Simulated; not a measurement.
# Zr16O32F: single-point calculation (part 1 of 3)

Zr16O32F (defect cell, 49 atoms in the cell), computed with DFT PBE, scalar-relativistic, plane waves, PAW, spin-polarised.

The structure derives from an entry of the Crystallography Open Database.

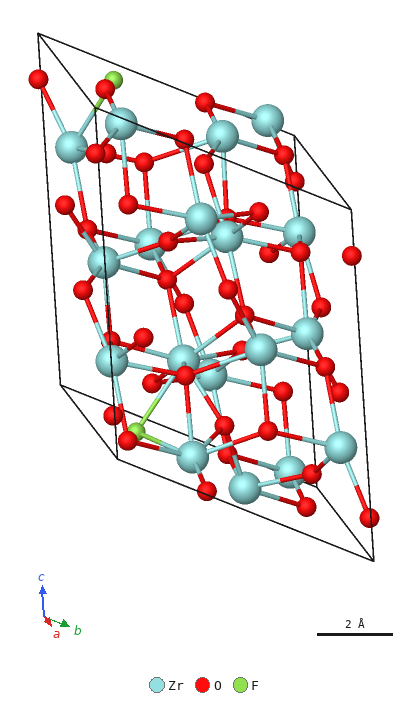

Figure 1. The structure as given in the input (ball-and-stick view of the cell of the calculation, seen slightly off an axis). An atom can appear more than once, as a periodic image.

Results in brief:

| quantity | value |
| --- | --- |
| outcome | converged |
| electrons treated | 391 |
| free energy | −85989.7595 eV |
| Fermi energy | 10.990 eV |
| gap on the k-point mesh | 0.71 eV |
| net moment of the cell | 1.00 μB |
| integrated absolute moment | 1.12 μB |
| largest force (length of the vector) | 0.027 eV/Å |
| hardware | 4 threads of Arm Neoverse V1, 24 GiB of memory available, shared host |
| wall time | 3.8 min (CPU time 15 min) |
| peak memory | 3.8 GiB |

Input file:
```yaml
crystal:
  lattice:
    - [4.300938, -5.2023, 5.255159]
    - [-4.300938, -5.2023, -5.255159]
    - [5.996462, 5.2023, -5.255159]
  atoms:
    - { symbol: Zr, position: [0.1119211688, 0.8741729136, 0.0296207861] }
    - { symbol: Zr, position: [0.1155710204, 0.3736734163, 0.5334799182] }
    - { symbol: Zr, position: [0.6151553164, 0.382204876, 0.0357643606] }
    - { symbol: Zr, position: [0.6205841928, 0.8714373678, 0.5303048762] }
    - { symbol: Zr, position: [0.5875619848, 0.5815726255, 0.7143432575] }
    - { symbol: Zr, position: [0.5887897695, 0.0886832768, 0.2175457386] }
    - { symbol: Zr, position: [0.0992177298, 0.0848293293, 0.7211710232], spin: 0.2 }
    - { symbol: Zr, position: [0.0899802851, 0.5861646055, 0.2177346135] }
    - { symbol: Zr, position: [0.3778016417, 0.1264578783, 0.4646992993] }
    - { symbol: Zr, position: [0.3832451432, 0.6321838828, 0.9714955674] }
    - { symbol: Zr, position: [0.8827484636, 0.6270480693, 0.4687553571] }
    - { symbol: Zr, position: [0.8777659892, 0.1265151709, 0.9645261347] }
    - { symbol: Zr, position: [0.9077699706, 0.4155955728, 0.7843898036] }
    - { symbol: Zr, position: [0.9046419395, 0.9172087887, 0.2796045129] }
    - { symbol: Zr, position: [0.4122844078, 0.9090849836, 0.784097004] }
    - { symbol: Zr, position: [0.4054394133, 0.4140161583, 0.2744768302] }
    - { symbol: O, position: [0.3401585214, 0.8828876964, 0.981443256] }
    - { symbol: O, position: [0.3436908831, 0.3821244539, 0.4825267239] }
    - { symbol: O, position: [0.8417293741, 0.3828020707, 0.9867778326] }
    - { symbol: O, position: [0.8521633417, 0.8864558223, 0.4888163778] }
    - { symbol: O, position: [0.1414161323, 0.8600833785, 0.2611024604] }
    - { symbol: O, position: [0.1515649156, 0.3608761866, 0.7696960835], spin: 0.2 }
    - { symbol: O, position: [0.6525102787, 0.3662383203, 0.2707741186] }
    - { symbol: O, position: [0.6421706976, 0.8606563958, 0.7631150707] }
    - { symbol: O, position: [0.1457243089, 0.1173817667, 0.5067775384] }
    - { symbol: O, position: [0.1524766267, 0.6195310468, 0.0155142505] }
    - { symbol: O, position: [0.654375978, 0.6186364645, 0.5154892908] }
    - { symbol: O, position: [0.644667182, 0.1200503999, 0.012177012] }
    - { symbol: O, position: [0.3527350469, 0.1384524277, 0.2400749271] }
    - { symbol: O, position: [0.3508718223, 0.6356331142, 0.7329455989] }
    - { symbol: O, position: [0.8535495283, 0.6406691628, 0.2356427281] }
    - { symbol: O, position: [0.8484813092, 0.1403019406, 0.7325866409] }
    - { symbol: O, position: [0.8632693706, 0.658686953, 0.8653758429] }
    - { symbol: O, position: [0.8635723643, 0.163925419, 0.3644492947] }
    - { symbol: O, position: [0.3952318884, 0.1607103634, 0.7885646318], spin: 0.5 }
    - { symbol: O, position: [0.3650207866, 0.6599269903, 0.3667963965] }
    - { symbol: O, position: [0.5513077258, 0.5157722417, 0.8946387705] }
    - { symbol: O, position: [0.5460271461, 0.0003581748, 0.3847911933] }
    - { symbol: O, position: [0.0212257877, -0.0140367283, 0.8693151589] }
    - { symbol: O, position: [0.0478805221, 0.5064174496, 0.3887087107] }
    - { symbol: O, position: [0.6286396643, 0.3362524031, 0.6381091253] }
    - { symbol: O, position: [0.6336452819, 0.8510548807, 0.1278203117] }
    - { symbol: O, position: [0.1344175508, 0.8409038974, 0.647457356] }
    - { symbol: O, position: [0.1298017788, 0.3399566419, 0.1306367334] }
    - { symbol: O, position: [0.952556873, 0.496583696, 0.6166548249] }
    - { symbol: O, position: [0.9546353068, 1.0034059677, 0.1148824397] }
    - { symbol: O, position: [0.4320537837, 0.9739423124, 0.5948425216], spin: 0.3 }
    - { symbol: O, position: [0.4853277286, 0.5445036183, 0.1449300997], spin: 0.2 }
    - { symbol: F, position: [0.3388554521, 0.2202080537, 1.0019152642], spin: 0.07 }
magnetization:
  spin_polarized: true
basis:
  ecutwfc: 420
  fft_grid_basis: typed
kpoints:
  mp_grid: { grid: [2, 2, 2] }
hamiltonian:
  xc: pbe
  pseudopotentials: { kind: paw }
scf:
  occupations: { method: gaussian, width: 0.05 }
output:
  forces: true
  stress: false
  eigenvalues: true
  bader: true
  write_density: true
  volumetric_format: npy
  populations: true
```

Run as:
```bash
dft run input.yaml --threads 4 --pin off --max-ram 10240MiB --backend cpu --events-out ev --progress --plain --runs-dir out
```

The program's output:
```
Engine: dft, aarch64-unknown-linux-gnu
Pseudopotentials: kind: paw
Pseudopotential: Zr, paw, valence charge 12, recommended cutoff 420 eV (normal), Zr.paw
Pseudopotential: O, paw, valence charge 6, recommended cutoff 420 eV (normal), O.paw
Pseudopotential: F, paw, valence charge 7, recommended cutoff 420 eV (normal), F.paw
Functional definition: PBE
  parameter kappa = 0.804
  parameter beta = 0.06672455060314922
  exchange = pbe_x(kappa = kappa, mu = beta*pi^2/3)
  correlation = pbe_c(beta = beta)
Crystal: 49 atoms, lattice volume = 563.039 Å³
Basis set: ecut = 420 eV, 11017 PW (Γ), exchange–correlation on 120×120×128 points (8 copies of the dense FFT grid, shifted against one another)
Bands: 246, of which v1, the nominal top of the filled ones, is band 196 counted from 1 (195 counted from 0)
Symmetry: 1 space group operations
Space group: P1 (ITA 1), of the structure as read, at distance tolerance 8.3e-5 Å
Magnetic group: BNS 1.1 (UNI 1), of the structure as read, at distance tolerance 8.3e-5 Å
k-points: 8
Non-local potential: Zr, projectors of the file, l = 0: 3, l = 1: 2, l = 2: 2, l = 3: 2
Non-local potential: O, projectors of the file, l = 0: 2, l = 1: 2, l = 2: 1
Non-local potential: F, projectors of the file, l = 0: 2, l = 1: 2, l = 2: 1
PAW form: soft (Blöchl's): semilocal exchange-correlation on the pseudo side does not see the compensation charge
PAW one-centre angular grid: Zr, 590 points (default); XC on 64 Gauss nodes
PAW one-centre angular grid: O, 110 points (default); XC on 64 Gauss nodes
PAW one-centre angular grid: F, 110 points (default); XC on 64 Gauss nodes
Initial density: superposition of atomic densities (chi_scale 0.1, normalization cell, long waves kept (reshape's long-wave potential 0.26 eV rms))
Starting moments: Σ|m| = 1.47 μB on 6 of 49 sites
Initial wavefunctions: pseudopotential atomic-orbital guess
Functional: x = pbe(κ = 0.804, μ = 0.2195149727645171), c = pbe(β = 0.06672455060314922)
SCF iter   1: F=—  HF=-85990.456106 eV  |F-HF|=—  |Δ(HF+E_count)|=         —  Δρ=5.33e-2 (↑5.09e-2 ↓5.33e-2)  dr2=7.65e1  dr2_m=2.84e-1  M=1.000 μB ∫|m|=1.158 μB  β_m=0.30  ethr=3.10e-3  ⟨swp⟩=6.0  Hψ=14650  notcnv=0  defer=159
Mixer restart at iter 1: flushing history
preconditioner: auto → Resta (q_TF=auto, 2.567 Å⁻¹)  ε∞=4.2  [insulator: Δε(μ)=0.671 eV  Ē_g=16.696 eV  σ=0.050 eV  W_gap=1.00  n_scr=160 (ndim 8)  ℏωp=29.7 eV  f_vac=0.000  D(μ)=0.00/eV (n_scr^D=0)  ε∞_Penn≈4.2]
spin=Collinear: Resta preconditioning applied to the charge; magnetization (m = ρ↑ − ρ↓) channel mixes plain (no charge-response kernel on spin).
SCF iter   2: F=—  HF=-85983.953055 eV  |F-HF|=—  |Δ(HF+E_count)|=    6.50e0  Δρ=2.33e-2 (↑2.08e-2 ↓2.33e-2)  dr2=1.40e1  dr2_m=2.08e-1  M=1.000 μB ∫|m|=1.142 μB  β_m=0.37  ethr=3.10e-3  ⟨swp⟩=3.6  Hψ=7276  notcnv=0  defer=712
SCF iter   3: F=—  HF=-85986.143435 eV  |F-HF|=—  |Δ(HF+E_count)|=    2.19e0  Δρ=1.45e-2 (↑1.35e-2 ↓1.45e-2)  dr2=4.11e0  dr2_m=6.75e-2  M=1.000 μB ∫|m|=1.122 μB  β_m=0.59  ethr=3.10e-3  ⟨swp⟩=2.2  Hψ=4634  notcnv=0  defer=708
SCF iter   4: F=—  HF=-85989.578772 eV  |F-HF|=—  |Δ(HF+E_count)|=    3.44e0  Δρ=5.13e-3 (↑4.38e-3 ↓5.13e-3)  dr2=3.91e-1  dr2_m=9.06e-3  M=1.000 μB ∫|m|=1.114 μB  β_m=0.62  ethr=1.05e-3  ⟨swp⟩=3.1  Hψ=6757  notcnv=0  defer=713
SCF iter   5: F=—  HF=-85989.720614 eV  |F-HF|=—  |Δ(HF+E_count)|=   1.42e-1  Δρ=2.36e-3 (↑1.89e-3 ↓2.36e-3)  dr2=8.19e-2  dr2_m=3.68e-3  M=1.000 μB ∫|m|=1.117 μB  β_m=0.71  ethr=1.00e-4  ⟨swp⟩=2.0  Hψ=6579  notcnv=0  defer=713
SCF iter   6: F=—  HF=-85989.755012 eV  |F-HF|=—  |Δ(HF+E_count)|=   3.44e-2  Δρ=8.43e-4 (↑8.14e-4 ↓8.43e-4)  dr2=1.57e-2  dr2_m=1.97e-4  M=1.000 μB ∫|m|=1.120 μB  β_m=0.71  ethr=2.09e-5  ⟨swp⟩=2.0  Hψ=6017  notcnv=0  defer=713
SCF iter   7: F=—  HF=-85989.757329 eV  |F-HF|=—  |Δ(HF+E_count)|=   2.32e-3  Δρ=3.64e-4 (↑3.51e-4 ↓3.64e-4)  dr2=2.93e-3  dr2_m=1.93e-5  M=1.000 μB ∫|m|=1.121 μB  β_m=0.72  ethr=4.01e-6  ⟨swp⟩=2.0  Hψ=6410  notcnv=0  defer=713
SCF iter   8: F=—  HF=-85989.759059 eV  |F-HF|=—  |Δ(HF+E_count)|=   1.73e-3  Δρ=2.10e-4 (↑1.40e-4 ↓2.10e-4)  dr2=4.72e-4  dr2_m=3.73e-5  M=1.000 μB ∫|m|=1.121 μB  β_m=0.79  ethr=7.51e-7  ⟨swp⟩=2.0  Hψ=5828  notcnv=0  defer=713
SCF iter   9: F=—  HF=-85989.759411 eV  |F-HF|=—  |Δ(HF+E_count)|=   3.52e-4  Δρ=9.86e-5 (↑9.02e-5 ↓9.86e-5)  dr2=1.53e-4  dr2_m=5.77e-6  M=1.000 μB ∫|m|=1.121 μB  β_m=0.76  ethr=1.21e-7  ⟨swp⟩=2.0  Hψ=6077  notcnv=0  defer=713
SCF iter  10: F=—  HF=-85989.759437 eV  |F-HF|=—  |Δ(HF+E_count)|=   2.68e-5  Δρ=3.89e-5 (↑3.89e-5 ↓3.72e-5)  dr2=2.38e-5  dr2_m=7.24e-7  M=1.000 μB ∫|m|=1.121 μB  β_m=0.75  ethr=3.91e-8  ⟨swp⟩=2.0  Hψ=6040  notcnv=0  defer=713
SCF iter  11: F=—  HF=-85989.759454 eV  |F-HF|=—  |Δ(HF+E_count)|=   1.63e-5  Δρ=1.41e-5 (↑1.07e-5 ↓1.41e-5)  dr2=2.55e-6  dr2_m=1.82e-7  M=1.000 μB ∫|m|=1.121 μB  β_m=0.83  ethr=6.09e-9  ⟨swp⟩=2.0  Hψ=5896  notcnv=0  defer=713
SCF iter  12: F=—  HF=-85989.759455 eV  |F-HF|=—  |Δ(HF+E_count)|=   1.76e-6  Δρ=9.24e-6 (↑8.90e-6 ↓9.24e-6)  dr2=1.41e-6  dr2_m=2.18e-8  M=1.000 μB ∫|m|=1.121 μB  β_m=0.76  ethr=6.53e-10  ⟨swp⟩=2.0  Hψ=6040  notcnv=0  defer=713
SCF iter  13: F=—  HF=-85989.759455 eV  |F-HF|=—  |Δ(HF+E_count)|=   2.36e-8  Δρ=2.89e-6 (↑2.89e-6 ↓2.84e-6)  dr2=1.54e-7  dr2_m=2.57e-9  M=1.000 μB ∫|m|=1.121 μB  β_m=0.76  ethr=3.60e-10  ⟨swp⟩=2.0  Hψ=6040  notcnv=0  defer=713
SCF iter  14: F=-85989.759455 eV  HF=-85989.759455 eV  |F-HF|=9.75e-9  |Δ(HF+E_count)|=   5.11e-8  Δρ=1.74e-6 (↑1.04e-6 ↓1.74e-6)  dr2=3.37e-8  dr2_m=1.96e-9  M=1.000 μB ∫|m|=1.121 μB  ethr=2.56e-11  ⟨swp⟩=10.8  Hψ=17826  notcnv=0
SCF 1 converged in 14 iterations: F = -85989.759455 eV  dr2 = 3.37e-8
  greatest PAW one-centre occupation: 0.995 electrons in one spin orbital (limit 2), on the Zr atom at site 14 (counted from 0), in its partial waves of l = 0
```

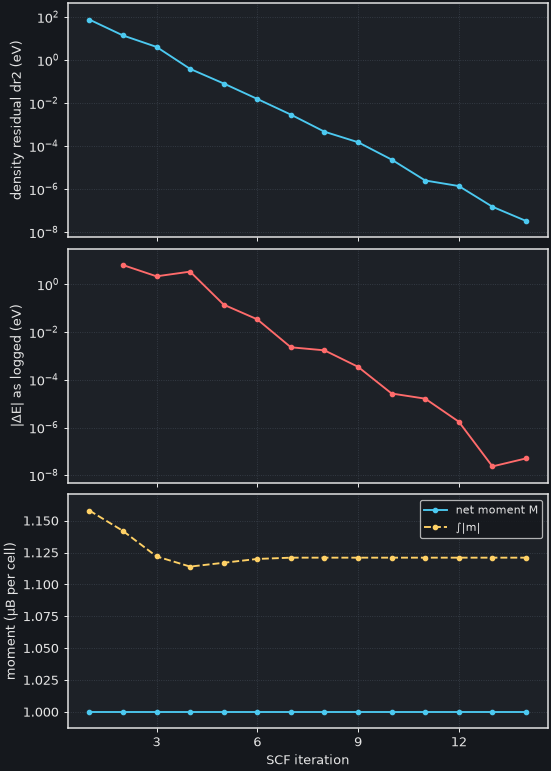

Figure 2. Convergence of the self-consistent field: density residual dr2, size of the energy change and magnetic moment against the SCF iteration. The residual falls at every step. The net moment stays at 1.0 μB per cell.

```
SCF converged after 14 iterations
Magnetization: 1.0000 μB (196.0000 up, 195.0000 down)
Absolute magnetization: 1.1217 μB (∫|ρ↑−ρ↓|, with the PAW one-centre terms)
Spin contamination: 0.0046 ħ² per cell (⟨S²⟩ above its minimum at these occupations)
Per-site moments (μB) at R_I (Å): [(-1.3291314679191025e-5, 0.8433426975677454), (-0.00013697732308873745, 0.8445222753306272), (0.0006511632202819962, 0.8418207809985222), (0.0028271948762006046, 0.8482387142171349), (-0.00015643027286642365, 0.8498855513238612), (8.31267924580369e-5, 0.8471466849644126), (-0.001253243611832781, 0.851660887012554), (-0.0002449881569995517, 0.8474675555311475), (-0.0030257014421462584, 0.8449824532357688), (-3.565387978999462e-5, 0.8390236792189509), (-0.0002673774022732896, 0.8551732475780304), (-3.4877254086270474e-6, 0.847144400468576), (-5.4415688331339626e-5, 0.8411789321569495), (0.0001948814772977456, 0.8468052788265539), (-0.00681547417991806, 0.8550486679435471), (0.0015771598266672187, 0.8484022880132236), (0.001109996093014379, 0.8855536507542594), (0.00032088327394779115, 0.8912819552624273), (0.0020773244892315834, 0.885852366116805), (0.007817745784572954, 0.8799984503440558), (0.0022116607437399362, 0.8836996967817001), (0.0014307746846091794, 0.8863305610989588), (7.445048232464715e-5, 0.8823864836122302), (-0.00010863831936222244, 0.8954134075451924), (0.00934138653735292, 0.8812952493223264), (0.0005458187665961573, 0.8835791665308296), (0.0010496766405687437, 0.8830798575631377), (-0.0004071492449448953, 0.881305771996239), (0.0058551233712027416, 0.8703526810589087), (0.000211470778954969, 0.8709285971586755), (0.005842728702256535, 0.8924424288328642), (0.0020602249503049535, 0.8776898201858112), (0.000558908213291812, 0.8433426975677454), (0.0026196315098047374, 0.8445222753306272), (0.49764093796867015, 0.9006840250234677), (0.03106171836505485, 0.8504898897469609), (0.002662330244705141, 0.8418207809985222), (0.015339712417700184, 0.8482387142171349), (0.00026875570497095615, 0.851660887012554), (0.000560929783216129, 0.8474675555311475), (0.0011883596450235775, 0.8449824532357688), (0.0005957758564519764, 0.8469844133048564), (0.0040464176351050285, 0.8550486679435471), (0.0034801124851046483, 0.8478796361439205), (0.0008079573389745477, 0.8411789321569495), (0.0004954160591895165, 0.8468052788265539), (0.29514369054823225, 0.8615167196505279), (0.00308995345034848, 0.8390236792189509), (0.06574041885521022, 0.9036861535375511)]
Free energy (F): -85989.759455 eV
Harris-Foulkes:  -85989.759455 eV  (|F-HF|=9.75e-9)
Internal energy: -85989.759455 eV  (E = F + TS)
E sigma→0 (E₀):  -85989.759455 eV
Fermi energy:    10.990170 eV
--- Per-component energies (eV) ---
  E_band       = -1389.053557
  E_kinetic    = 11209.119703
  E_local      = -20359.653384  (includes V_loc(G=0)·N_el)
  E_nonlocal   = 2817.594597
  E_hartree    = 6817.226423
  E_xc         = -5068.415005
  E_vxc        = -6223.457368  (∫ρ·V_xc dr)
  E_paw        = -52503.619627  (= ΣΔE_a)
  E_vpaw       = -2467.197414  (= ΣTr[D̂ρ^β])
  E_aug_tail   = 0.081656  (compensation charges beyond the density's cutoff)
  E_ewald      = -28902.093820
  E_smearing   = -0.000000  (= −TS)
  E_closure    = 0.000000  (closes the sum)
  Σ components = -85989.759455   (vs F -85989.759455, Δ=0.00e0)
--- Forces (eV/Å), atoms counted from 1 ---
  atom   1  Zr     0.00317901     0.01177090    -0.00004733
  atom   2  Zr    -0.00006867     0.00460299    -0.00182213
  atom   3  Zr     0.00380757    -0.01428549     0.00820494
  atom   4  Zr     0.01075396    -0.01504551     0.01960167
  atom   5  Zr     0.00389578     0.00711308     0.01285331
  atom   6  Zr     0.01341006     0.00085309     0.00208669
  atom   7  Zr    -0.01748911     0.01211792     0.01148134
  atom   8  Zr    -0.00308778     0.00398651    -0.00841562
  atom   9  Zr     0.00323954    -0.01705965    -0.00048982
  atom  10  Zr    -0.00512923    -0.00816854     0.00590190
  atom  11  Zr     0.00152830    -0.00623816    -0.01293589
  atom  12  Zr    -0.00859988     0.00270037    -0.00778626
  atom  13  Zr    -0.01089727     0.00115027    -0.00203045
  atom  14  Zr     0.00427002     0.00807575    -0.00575157
  atom  15  Zr     0.01572940     0.00002266     0.00673794
  atom  16  Zr     0.01208760     0.00239926    -0.00788794
  atom  17  O     -0.00140403    -0.00832739     0.01049400
  atom  18  O      0.00262159     0.01627813    -0.00557803
  atom  19  O      0.01183555    -0.00963401     0.01378826
  atom  20  O     -0.00988820     0.00605360     0.01083321
  atom  21  O      0.00293596    -0.01155195    -0.01137879
  atom  22  O      0.00957809     0.01261060     0.00777554
  atom  23  O     -0.00025703    -0.00949001    -0.01384468
  atom  24  O     -0.00283843    -0.01106925     0.00682630
  atom  25  O      0.00333634    -0.00448765     0.00825667
  atom  26  O      0.00156564    -0.00005568     0.00857632
  atom  27  O      0.00606068    -0.00714577    -0.00226215
  atom  28  O      0.00059569     0.01030624     0.01050594
  atom  29  O     -0.00584484     0.00764966    -0.00615851
  atom  30  O     -0.00019753     0.00148633     0.00134849
  atom  31  O      0.00187470     0.00596778    -0.01257494
  atom  32  O      0.00405232    -0.00324763    -0.01554925
  atom  33  O     -0.00588873    -0.00307434     0.00079642
  atom  34  O     -0.00153842    -0.00799555    -0.00287278
  atom  35  O     -0.01108917     0.01133248     0.00880913
  atom  36  O     -0.00627066    -0.00525204    -0.00877294
  atom  37  O     -0.01089746    -0.00462047     0.00199540
  atom  38  O      0.00077939     0.00546889    -0.00671070
  atom  39  O      0.01036315    -0.01624724    -0.00323737
  atom  40  O      0.00342735     0.00132437    -0.00443862
  atom  41  O     -0.00063622     0.00637483     0.00071036
  atom  42  O     -0.00966935     0.00263810    -0.00426256
  atom  43  O      0.00916499    -0.00703093    -0.00063102
  atom  44  O     -0.00847331     0.00260811     0.00600598
  atom  45  O     -0.00631509    -0.00116923    -0.00165088
  atom  46  O     -0.00145833     0.00037961     0.00077657
  atom  47  O     -0.00997217     0.00175807    -0.00321326
  atom  48  O      0.00791690     0.00335393    -0.00388132
  atom  49  F     -0.01010736     0.02080874    -0.01021308
  max |Σ_I F_I| component: 3.15e-5 eV/Å
--- Band table (eV; the first three rows and the last of 16) ---
```
